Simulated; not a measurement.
Read the following structure.

```
CELL_PARAMETERS angstrom
8.71327 0.00000 0.00000
0.00000 2.83533 0.00000
0.00000 0.00000 4.80791
ATOMIC_POSITIONS crystal
Si 0.75000 0.50000 0.39020
Si 0.25000 0.50000 0.60980
Cu 0.50000 0.00000 0.00000
Cu 0.00000 0.00000 0.00000
O 0.59399 0.50000 0.20380
O 0.40601 0.50000 0.79620
O 0.90601 0.50000 0.20380
O 0.09399 0.50000 0.79620
O 0.25000 0.00000 0.42830
O 0.75000 0.00000 0.57170
```

Question: Before looking at a picture, describe the arrangement of atoms.

Answer: Its composition is CuSiO3. Space group: Pmma (No. 51). Lattice: primitive orthorhombic. The cell comprises 2 formula units: 2 Cu, 2 Si, 6 O. The polyhedra are CuO4 squares and SiO4 tetrahedra; they share corners and edges. The Si atoms are each bonded to four O in a distorted tetrahedral arrangement at 1.63 to 1.66 Å. Around each Cu lie four O in a distorted square planar arrangement at 1.91 Å. O takes two kinds of site: 4j with two Cu and one Si (1.91 Å to Cu, 1.63 Å to Si); 2e with two Si in a bent arrangement at 1.66 Å. Not all metal-metal contacts are counted. The bonds build CuSiO3 layers parallel to (001).

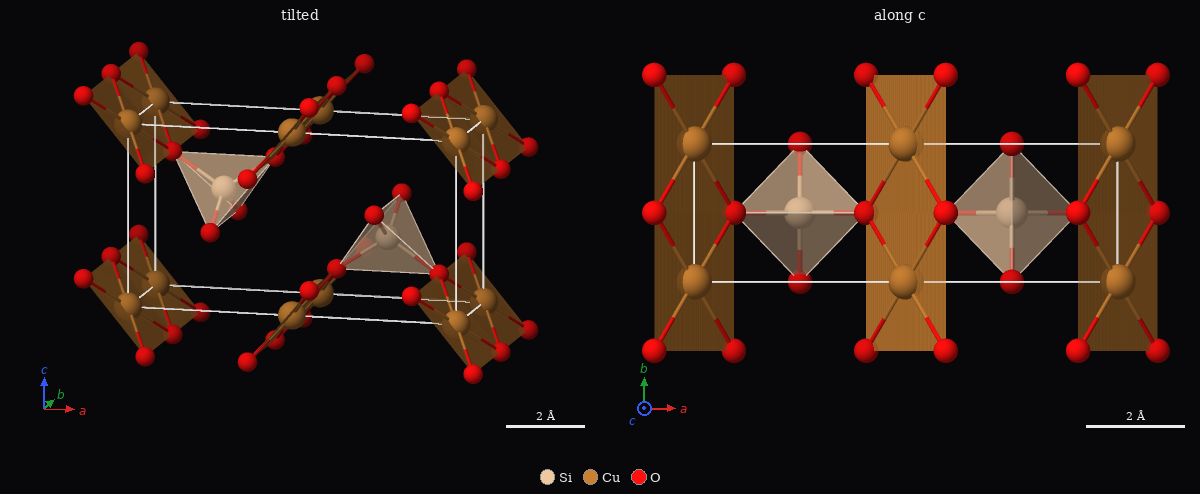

An orthographic polyhedral view of the structure, slightly off an axis and along the c axis. The box is the conventional unit cell; atoms on or close to its faces, edges and corners are drawn wherever they repeat. Some neighbours outside the box are added.

The structure comes from a structure listed in the Materials Project. This is the structure after a relaxation with DFT PBEsol, scalar-relativistic, plane waves, PAW.

Time and hardware: the PBEsol cell relaxation behind this (10 atoms in its input) took 5.7 min of wall time on 2 threads of Intel Xeon 6975P-C (Granite Rapids), with a peak memory of 1.2 GiB. The command was `dft run input.yaml --threads 2 --pin off --max-ram 5120MiB --backend cpu --events-out ev --progress --plain --runs-dir out`. The host was shared, so the time is rough. The program was a development build.
